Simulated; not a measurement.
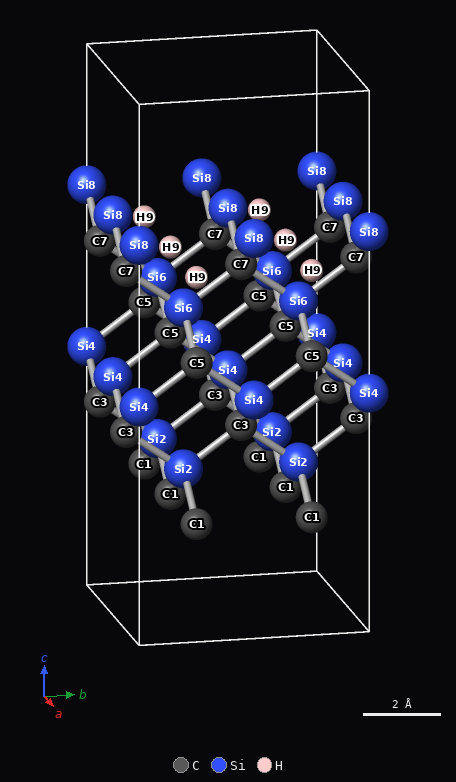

*The structure as given in the input (ball-and-stick view of the 2 × 2 repeat of the cell, with the vacuum cut short, seen slightly off an axis; atoms are numbered from 1 in the order of the input). An atom can appear more than once, as a periodic image.*

# Geometry relaxation of C4HSi4 (part 1 of 5)

The run: geometry relaxation of C4HSi4 (slab, 9 atoms in the cell). Method and program: DFT PBEsol, scalar-relativistic, plane waves, PAW, spin-polarised.

The structure derives from an entry of the Crystallography Open Database. The input holds or restrains some coordinates. It belongs to a series of runs on one base structure; here: H put at a bridge Si-Si site. Figures and captions count atoms from 1; the log counts them from 0 in places.

Output
```
Engine: dft, x86_64-unknown-linux-gnu
Pseudopotentials: kind: paw
Pseudopotential: C, paw, valence charge 4, recommended cutoff 420 eV (normal), C.paw
Pseudopotential: Si, paw, valence charge 4, recommended cutoff 420 eV (normal), Si.paw
Pseudopotential: H, paw, valence charge 1, recommended cutoff 420 eV (normal), H.paw
Functional definition: PBEsol
  exchange = pbesol_x
  correlation = pbesol_c
Crystal: 9 atoms, lattice volume = 252.669 Å³
Basis set: ecut = 420 eV, 4985 PW (Γ), exchange–correlation on 48×48×360 points (8 copies of the dense FFT grid, shifted against one another)
Bands: 26, of which v1, the nominal top of the filled ones, is band 17 counted from 1 (16 counted from 0)
Symmetry: 4 space group operations
k-points: 25 of 81
Non-local potential: C, projectors of the file, l = 0: 2, l = 1: 2, l = 2: 1
Non-local potential: Si, projectors of the file, l = 0: 2, l = 1: 2, l = 2: 2
Non-local potential: H, projectors of the file, l = 0: 2, l = 1: 1
PAW form: soft (Blöchl's): semilocal exchange-correlation on the pseudo side does not see the compensation charge
PAW frozen core: C, regenerated for the run's functional, and the local potential with it (the file was generated under x = pbe(κ = 0.804, μ = 0.2195149727645171), c = pbe(β = 0.06672455060314922))
PAW frozen core: Si, regenerated for the run's functional, and the local potential with it (the file was generated under x = pbe(κ = 0.804, μ = 0.2195149727645171), c = pbe(β = 0.06672455060314922))
PAW one-centre angular grid: C, 110 points (default); XC on 64 Gauss nodes
PAW one-centre angular grid: Si, 110 points (default); XC on 64 Gauss nodes
PAW one-centre angular grid: H, 110 points (default); XC on 64 Gauss nodes
Initial density: superposition of atomic densities (neutral atoms: chi_scale 0, normalization atom)
Starting moments: Σ|m| = 1 μB on 1 of 9 sites
Initial wavefunctions: pseudopotential atomic-orbital guess
Functional: x = pbesol(κ = 0.804, μ = 0.12345679012345678), c = pbesol(β = 0.046)
```

The PBEsol relaxation behind this (9 atoms in its input) needed 3.7 min of wall time on 2 threads of Intel Xeon 6975P-C (Granite Rapids), with a peak memory of 0.98 GiB. Command: `dft run input.yaml --threads 2 --pin off --max-ram 5120MiB --backend cpu --events-out ev --progress --plain --runs-dir out`. The host was shared, so the time is rough. The program was a development build.
